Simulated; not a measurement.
**Geometry relaxation, with input and output: CHSi6 (part 4 of 4)**

CHSi6 (slab, 8 atoms in the cell); DFT PBEsol, scalar-relativistic, plane waves, PAW, spin-polarised; cutoff 420 eV, 9×9×1 k-mesh, Gaussian smearing of 0.05 eV, collinear spins. The structure derives from a Materials Project entry. The input holds or restrains some coordinates. It belongs to a series of runs on one base structure; here: CH put at a bridge Si-Si site.

Geometry of the input (Å; fractional positions):
```
3.8249  0.0000  0.0000
-1.9124  3.3125  0.0000
0.0000  0.0000  27.2211
Si 0.6667  0.3333  0.3123
Si 0.3333  0.6667  0.3415
Si 0.3333  0.6667  0.4284
Si 0.6667  0.3333  0.4564
Si 0.6667  0.3333  0.5443
Si 0.3333  0.6667  0.5690
C  0.0000  0.5000  0.6248
H  0.0000  0.5000  0.6652
```

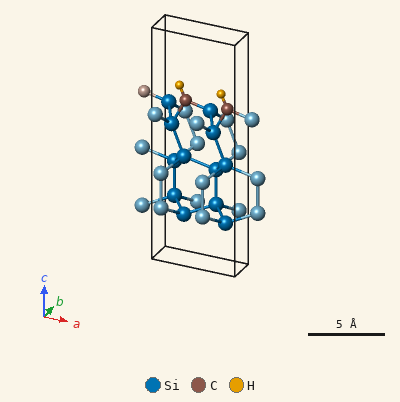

*The geometry at step 12 of the log (ball-and-stick view of the 2 × 1 repeat of the cell, with the vacuum cut short, seen slightly off an axis; neighbours outside the cell are drawn fainter).*

Trajectory as extended XYZ, continued
```
8
Lattice="3.8249 0.0000 0.0000 -1.9124 3.3125 0.0000 0.0000 0.0000 27.2211" Properties=species:S:1:pos:R:3:forces:R:3 step=10 energy=-3987.14168
Si    1.9124    1.1041    8.5000    0.0005   0.0003   0.4068
Si    0.0000    2.2083    9.2968   -0.0186  -0.0108  -0.5530
Si    0.0000    2.2083   11.6622    0.0347   0.0200   0.0838
Si    1.9141    1.1051   12.4423    0.0770   0.0445   0.0888
Si    1.3259    0.7655   14.6760   -0.1397  -0.0807  -0.0827
Si   -0.1991    2.0934   15.7140    0.0950   0.0549  -0.1618
C    -1.6653    1.2468   16.3163    0.0442   0.0255   0.1477
H    -2.0201    1.0420   17.3278   -0.0931  -0.0538   0.0705
8
Lattice="3.8249 0.0000 0.0000 -1.9124 3.3125 0.0000 0.0000 0.0000 27.2211" Properties=species:S:1:pos:R:3:forces:R:3 step=11 energy=-3987.15369
Si    1.9124    1.1041    8.5000    0.0012   0.0007   0.4131
Si    0.0000    2.2083    9.2968   -0.0273  -0.0158  -0.5416
Si    0.0000    2.2083   11.6622    0.0617   0.0356   0.1266
Si    1.9154    1.1059   12.4579   -0.0155  -0.0089   0.0228
Si    1.2146    0.7013   14.6496    0.0054   0.0031   0.0679
Si   -0.3087    2.0301   15.6805   -0.1105  -0.0638   0.0588
C    -1.7761    1.1829   16.3133    0.0871   0.0503  -0.1661
H    -2.1481    0.9681   17.3190   -0.0021  -0.0012   0.0184
8
Lattice="3.8249 0.0000 0.0000 -1.9124 3.3125 0.0000 0.0000 0.0000 27.2211" Properties=species:S:1:pos:R:3:forces:R:3 step=12 energy=-3987.15545
Si    1.9124    1.1041    8.5000    0.0015   0.0008   0.4156
Si    0.0000    2.2083    9.2968   -0.0294  -0.0170  -0.5399
Si    0.0000    2.2083   11.6622    0.0363   0.0209   0.1209
Si    1.9130    1.1045   12.4602   -0.0016  -0.0009   0.0009
Si    1.1872    0.6854   14.6393    0.0032   0.0019   0.0026
Si   -0.3410    2.0114   15.6629   -0.0208  -0.0120  -0.0107
C    -1.8015    1.1682   16.2924    0.0012   0.0007   0.0261
H    -2.1733    0.9536   17.2995    0.0097   0.0056  -0.0155
8
Lattice="3.8249 0.0000 0.0000 -1.9124 3.3125 0.0000 0.0000 0.0000 27.2211" Properties=species:S:1:pos:R:3:forces:R:3 step=13 energy=-3987.15545
Si    1.9124    1.1041    8.5000    0.0015   0.0008   0.4157
Si    0.0000    2.2083    9.2968   -0.0294  -0.0170  -0.5399
Si    0.0000    2.2083   11.6622    0.0363   0.0209   0.1209
Si    1.9130    1.1045   12.4602   -0.0016  -0.0009   0.0009
Si    1.1872    0.6854   14.6393    0.0032   0.0019   0.0026
Si   -0.3410    2.0114   15.6629   -0.0208  -0.0120  -0.0107
C    -1.8015    1.1682   16.2924    0.0012   0.0007   0.0260
H    -2.1733    0.9536   17.2995    0.0097   0.0056  -0.0155
8
Lattice="3.8249 0.0000 0.0000 -1.9124 3.3125 0.0000 0.0000 0.0000 27.2211" Properties=species:S:1:pos:R:3:forces:R:3 step=14 energy=-3987.15563
Si    1.9124    1.1041    8.5000    0.0016   0.0009   0.4170
Si    0.0000    2.2083    9.2968   -0.0293  -0.0169  -0.5367
Si    0.0000    2.2083   11.6622    0.0235   0.0135   0.1304
Si    1.9118    1.1038   12.4623    0.0035   0.0020   0.0020
Si    1.1801    0.6813   14.6408   -0.0056  -0.0032  -0.0218
Si   -0.3646    1.9978   15.6466    0.0050   0.0029   0.0075
C    -1.8143    1.1608   16.2939   -0.0010  -0.0006   0.0262
H    -2.1822    0.9484   17.3025    0.0023   0.0013  -0.0246
```

Key numbers

- outcome: converged under the restraints of the input
- electrons treated: 29
- free energy: −3987.1556 eV
- work function, top face: 3.43 eV
- work function, bottom face: 4.73 eV
- Fermi energy: −0.077 eV
- gap on the k-point mesh: none (metallic)
- net moment of the cell: −0.87 μB
- integrated absolute moment: 0.90 μB
- final volume: 344.89 Å³
- work function (upper face): 3.43 eV
- largest force (length of the vector) at the end, held atoms and coordinates included: 0.538 eV/Å
- hardware: 1 thread of Intel Xeon (Sapphire Rapids), 64 GiB of memory available, shared host
- wall time: 10 min
- peak memory: 0.81 GiB

Remarks

Warnings of the run: the exchange-correlation potential is rough where the density is thin.
